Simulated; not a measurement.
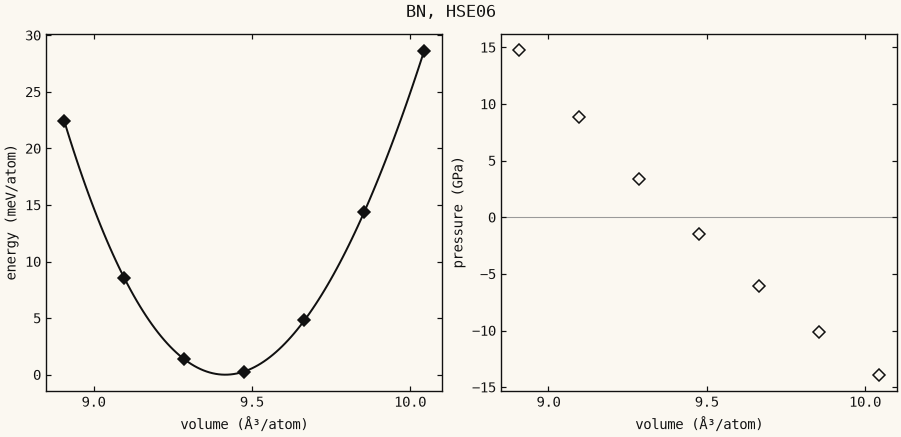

Energy and pressure against volume for BN, space group Fmm2 (No. 42).

A third-order Birch–Murnaghan fit gives V0 = 9.42 Å³/atom, B0 = 241 GPa and B′ = 3.5. The energy is 22.40 meV/atom at volume 8.91 Å³/atom and 28.65 meV/atom at 10.04 Å³/atom; the lowest computed point is at volume 9.48 Å³/atom (0.27 meV/atom), and no other minimum shows. The pressure falls from 14.74 GPa at volume 8.91 Å³/atom to −13.90 GPa at 10.04 Å³/atom, and changes sign near 9.42 Å³/atom.

Method: plane-wave DFT, no spin polarisation; energies at scaled volumes of the given cell, shape and fractions fixed, counted from the fit's minimum, third-order Birch-Murnaghan fit. Level: HSE06.

| setting | value |
| --- | --- |
| k mesh | 8×8×8 |
| occupations | Fermi–Dirac |
| smearing width | 0.05 eV |
| potentials | built-in PAW |
| wave cutoff | 420 eV |
| density cutoff | 1680 eV |

Cell as given: a = 4.112 Å, b = 2.502 Å, c = 3.713 Å, α = 80.29°, β = 36.85°, γ = 62.86°; 2 atoms.

Keep in mind: the atomic fractions, and in a volume scan the shape, are frozen while scaling, which makes layered, chain and framework solids too stiff.

Time and hardware: the HSE06 equation of state behind this (2 atoms in its input) needed 5.5 min of wall time on 2 threads of AMD EPYC 7R13 (Zen 3). The host was shared with other jobs. The program was a development build.
